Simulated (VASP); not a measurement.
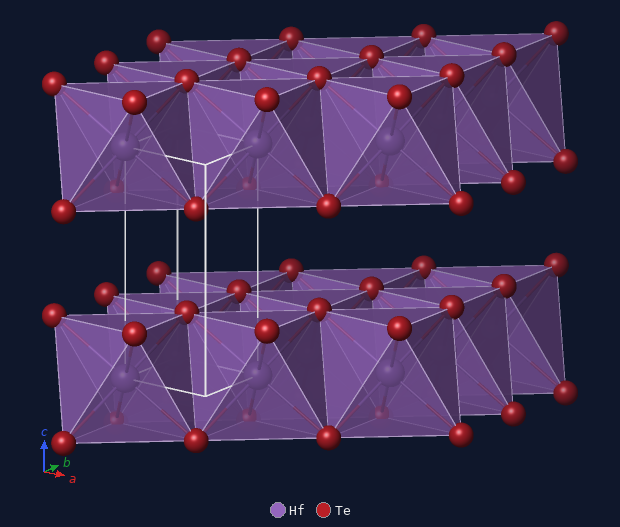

Polyhedra are drawn about Hf (bonds: Hf–Te below 3.2 Å); other atoms are plain spheres.

HfTe₂ (space group P-3m1, No. 164). Coordinates: a cell listed in the Materials Project, as set up for an electronic-structure calculation.

What figure surrounds each Hf atom, and what does it share with the other drawn polyhedra?

Hf: HfTe6 octahedron, sharing edges with six neighbours.

How do these polyhedra hang together as a whole?

They form layers of edge-sharing octahedra parallel to (001).

How far apart are the centres of linked polyhedra?

Centre to centre across a shared edge: 3.99 Å.

The PBE single point behind this (3 atoms in its input) took 63 s (wall time) on one MPI rank of Intel Xeon Platinum 8488C (Sapphire Rapids). The command was `mpirun -np 1 vasp_std > vasp.out`. The host was shared, so the time is rough.
